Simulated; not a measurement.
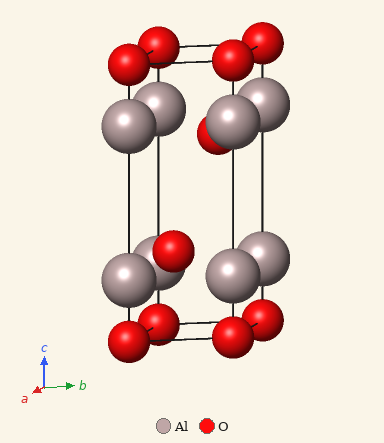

Figure: spheres-only view slightly off an axis. The box is the conventional unit cell; atoms on or close to its faces, edges and corners are drawn wherever they repeat. Cell: a = 2.776 Å, b = 2.776 Å, c = 7.272 Å, α = 90.00°, β = 90.00°, γ = 120.00°.

The stoichiometry is Al₂O₃. It is primitive hexagonal, space group P-3m1 (No. 164). The cell has 5 atoms, namely 2 Al, 3 O. Each Al atom is coordinated by four O in a tetrahedral arrangement at about 1.6 to 1.7 Å. O takes two kinds of site: 2d with three Al in a trigonal pyramidal arrangement at about 1.7 Å; 1a with two Al in a linear arrangement at about 1.6 Å.

Provenance: a structure listed in the Materials Project. The cell was then strained or its atoms displaced on purpose. The program was used for an electronic-structure calculation on it.

At this level of theory the cell isn't at rest (compressed, at 43 GPa and force components up to 2.2 eV/Å), so its distances can differ from those at equilibrium, the more so the softer the solid.

Cost: the PBEsol single point behind this (5 atoms in its input) took 9.2 s of wall time on one thread of Intel Xeon at 2.5 GHz (Skylake/Cascade Lake), with a peak memory of 0.35 GiB. The host was shared, so the time is rough. The program was a development build.
